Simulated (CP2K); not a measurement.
**A series of single points on MoSi$_{2}$**

System: MoSi$_{2}$ (3 atoms in the cell).
Method: Kohn-Sham DFT of a periodic cell, PBEsol, GTH-PBE with UZH-TZVP basis, no spin polarisation (CP2K 2026.2).

The 6 runs differ only in the geometry, by an even scaling of the cell at fixed fractional positions. The structure derives from an entry of the Crystallography Open Database.

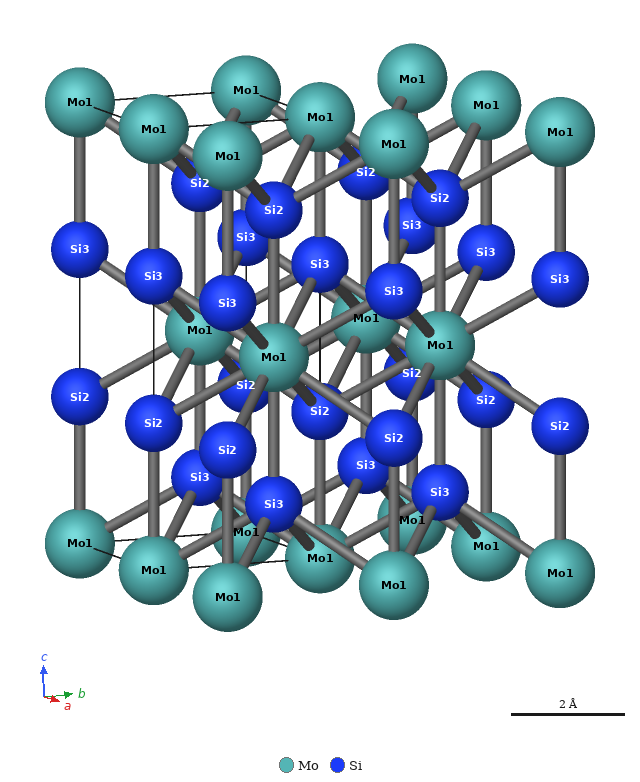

Figure 1. The structure of run 4 (ball-and-stick view of the cell 2 times as large as that of the calculation, set on its symmetry axes, repeated 2 × 2 × 1, seen slightly off an axis; atoms are numbered from 1 in the order of the input). An atom can appear more than once, as a periodic image.

## Input of run 4
```
&GLOBAL
  PROJECT si2mo_eos
  RUN_TYPE ENERGY_FORCE
  PRINT_LEVEL LOW
&END GLOBAL
&FORCE_EVAL
  METHOD QS
  STRESS_TENSOR ANALYTICAL
  &DFT
    BASIS_SET_FILE_NAME BASIS_MOLOPT_UZH
    POTENTIAL_FILE_NAME POTENTIAL_UZH
    WFN_RESTART_FILE_NAME previous-RESTART.kp
    &MGRID
      CUTOFF 450
      REL_CUTOFF 60
      NGRIDS 5
    &END MGRID
    &QS
      METHOD GPW
      EPS_DEFAULT 1.0E-10
    &END QS
    &KPOINTS
      SCHEME MONKHORST-PACK 12 12 12
      GAMMA_CENTERED T
      SYMMETRY T
      SYMMETRY_BACKEND SPGLIB
    &END KPOINTS
    &SCF
      SCF_GUESS RESTART
      EPS_SCF 1.0E-6
      MAX_SCF 100
      ADDED_MOS 15
      CHOLESKY OFF
      EPS_EIGVAL 1.0E-7
      &DIAGONALIZATION ON
        ALGORITHM STANDARD
      &END DIAGONALIZATION
      &MIXING ON
        METHOD BROYDEN_MIXING
        ALPHA 0.4
        BETA 1.5
        NBUFFER 8
      &END MIXING
      &SMEAR ON
        METHOD FERMI_DIRAC
        ELECTRONIC_TEMPERATURE [K] 580.226
      &END SMEAR
    &END SCF
    &XC
      &XC_FUNCTIONAL
        &GGA_X_PBE_SOL
        &END GGA_X_PBE_SOL
        &GGA_C_PBE_SOL
        &END GGA_C_PBE_SOL
      &END XC_FUNCTIONAL
    &END XC
    &PRINT
      &KPOINTS ON
      &END KPOINTS
      &MULLIKEN ON
      &END MULLIKEN
      &MO ON
        ENERGIES T
        OCCUPATION_NUMBERS T
        &EACH
          QS_SCF 0
        &END EACH
        ADD_LAST NUMERIC
      &END MO
    &END PRINT
  &END DFT
  &SUBSYS
    &CELL
      A 4.5653231192 0.0000000000 0.0000000000
      B 2.2925196504 3.9479778158 0.0000000000
      C -3.4289213847 -1.9739889079 2.2777271809
      PERIODIC XYZ
    &END CELL
    &COORD
      SCALED
      Mo  0.0000000000 0.0000000000 0.0000000000
      Si  0.6670000000 0.6670000000 0.0000000000
      Si  0.3330000000 0.3330000000 0.0000000000
    &END COORD
    &KIND Mo
      BASIS_SET TZVP-MOLOPT-PBE-GTH-q14
      POTENTIAL GTH-PBE-q14
    &END KIND
    &KIND Si
      BASIS_SET TZVP-MOLOPT-PBE-GTH-q4
      POTENTIAL GTH-PBE-q4
    &END KIND
    &PRINT
      &ATOMIC_COORDINATES ON
      &END ATOMIC_COORDINATES
      &CELL ON
      &END CELL
    &END PRINT
  &END SUBSYS
  &PRINT
    &FORCES ON
    &END FORCES
    &STRESS_TENSOR ON
    &END STRESS_TENSOR
  &END PRINT
&END FORCE_EVAL
```

Command:
```bash
OMP_NUM_THREADS=1 cp2k.psmp -i si2mo_eos.inp -o si2mo_eos.out
```

Run 2 differs from it as follows:
```diff
-      A 4.5653231192 0.0000000000 0.0000000000
-      B 2.2925196504 3.9479778158 0.0000000000
-      C -3.4289213847 -1.9739889079 2.2777271809
+      A 4.4739920500 0.0000000000 0.0000000000
+      B 2.2466569008 3.8689969802 0.0000000000
+      C -3.3603244754 -1.9344984901 2.2321603605
```

## Results, with one run withheld

| run | volume per atom (Å³) | free energy per atom, from the lowest run given (meV) | pressure (GPa) |
| --- | --- | --- | --- |
| 1 | 12.611 | 32.53 | 15.34 |
| 2 | 12.879 | ? | ? |
| 3 | 13.148 | 0.00 | 4.47 |
| 4 | 13.684 | 0.24 | −4.30 |
| 5 | 13.953 | 10.63 | −8.03 |
| 6 | 14.221 | 26.92 | −11.37 |

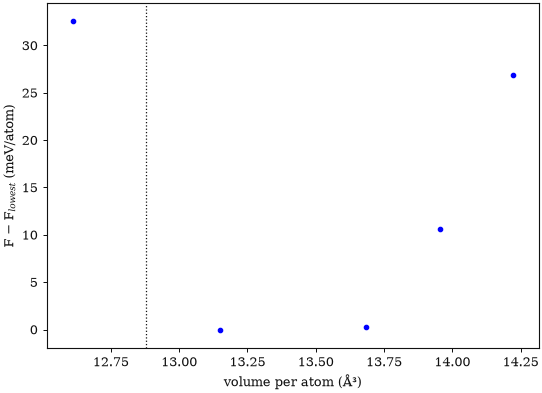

Figure 2. Free energy per atom of the runs given; the dotted line marks run 2.

Fit the runs given and predict run 2.

A cubic polynomial in V^(−2/3) (the Birch–Murnaghan form), fitted to the 5 runs given, misses them by at most 0.01 meV per atom. With x = V^(−2/3) − 0.17636 Å⁻², it reads F = −3.0876 − 1094.4 x + 6.5611e+05 x² + 6.3805e+05 x³ (meV per atom). At run 2 it gives 11.74 meV per atom, and the run itself gives 11.72. The slope of the fit gives a pressure −dF/dV of 9.62 GPa there, and the run prints 9.62 GPa. The fit has its minimum at 13.407 Å³ per atom, where V d²F/dV² gives 219 GPa. Cell shape and fractional positions are held, so this is the stiffness under even scaling; the relaxed bulk modulus wasn't computed.

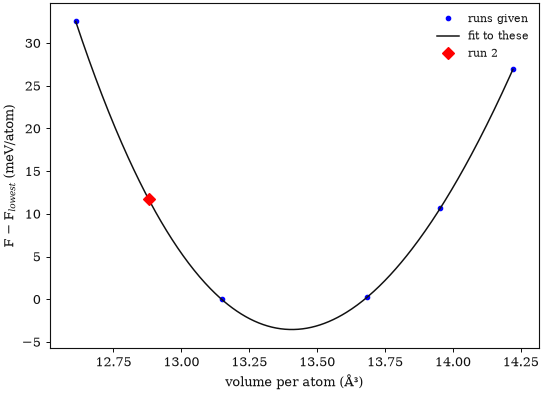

Figure 3. The fit and the withheld run.

## Some lines of the output (run 2)
```
[...]
 CELL| Volume [angstrom^3]:                                            38.638387
 CELL_REF| Volume [angstrom^3]:                                        38.638387
                        Smear method:                                FERMI_DIRAC
  Step     Update method      Time    Convergence         Total energy    Change
  Fermi energy:                                                 0.52439122961563
  Total energy:                                               -75.66203385097926
  Total energy (extrapolated to T->0):                        -75.66199477406818
 MO| E(Fermi):            0.524391 a.u.         14.269411 eV
 MO| Band gap:            0.106368 a.u.          2.894430 eV
 MO| Band gap:            0.119233 a.u.          3.244483 eV
 MO| Band gap:            0.110999 a.u.          3.020437 eV
```

Timing: 6 timed runs behind this (PBEsol single point; inputs of 3 atoms) took 2.5 to 3 min of wall time each (median 2.7 min), on one thread of Intel Xeon 6975P-C (Granite Rapids). The hosts were shared with other jobs.
